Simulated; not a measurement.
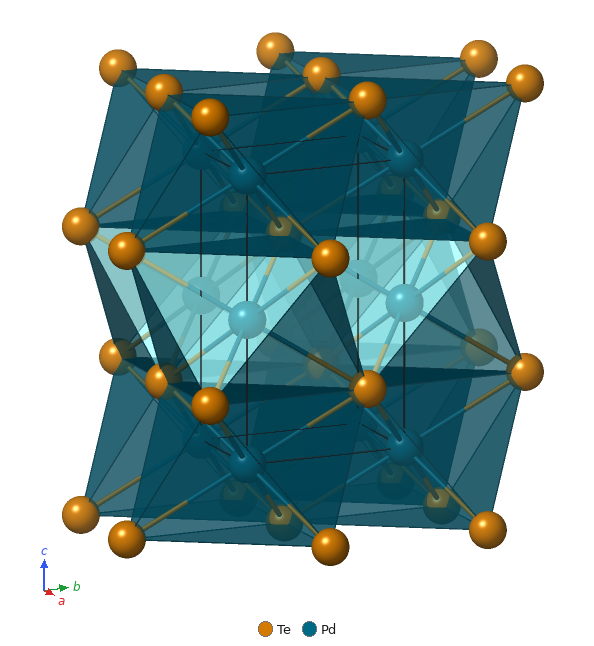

The figure gives a polyhedral picture of the atoms, viewed slightly off an axis. The conventional unit cell is drawn as a box. Some atoms of the next cells are drawn as well.

TePd, nickel arsenide (NiAs) type, space group P6_3/mmc (No. 194), a = 4.215 Å, b = 4.215 Å, c = 5.739 Å, α = 90.00°, β = 90.00°, γ = 120.00°. It goes back to a structure as deposited in the Crystallography Open Database. Earlier steps of the study may have refined or changed the cell and positions. It was the input of a calculation with the program.

This one geometry was computed with an electronic-structure code (DFT, plane waves, PAW) at four levels of theory: r2SCAN, LDA, PBE and PBE with spin-orbit coupling.

Q: Which level gives the highest pressure at this volume, and what does that say about its equilibrium volume?

A: Highest: PBE (0.0 GPa) and PBE with spin-orbit coupling (0.1 GPa), which points to the largest equilibrium volume. Lowest, with the smallest volume: LDA (-7.5 GPa). Levels within 0.5 GPa of each other can't be told apart.

Q: How does the band gap change with the level of theory?

A: All levels give a metal.

Q: Collect the results in a table.

A:
| level | cutoff (eV) | k-mesh of the run's cell | gap (eV) | pressure (GPa) |
| --- | --- | --- | --- | --- |
| r2SCAN | 500 | 12×12×8 | metal | -1.6 |
| LDA | 420 | 12×12×8 | metal | -7.5 |
| PBE | 420 | 12×12×8 | metal | 0.0 |
| PBE with spin-orbit coupling | 420 | 12×12×8 | metal | 0.1 |

Gaps are taken on the k-mesh, the band path or extra points of each run.

Wall times with 4 atoms in the input: PBE single point, 91 s; LDA single point, 93 s; r2SCAN single point, 2.9 min; PBE single point with spin-orbit coupling, 5.2 min. They ran on one thread of Arm Neoverse V1. Launch command: `dft run input.yaml --threads 1 --pin off --max-ram 2560MiB --backend cpu --events-out ev --progress --plain --runs-dir out`. Each time covers all that its run computed. The hosts were shared, and the program was a development build.
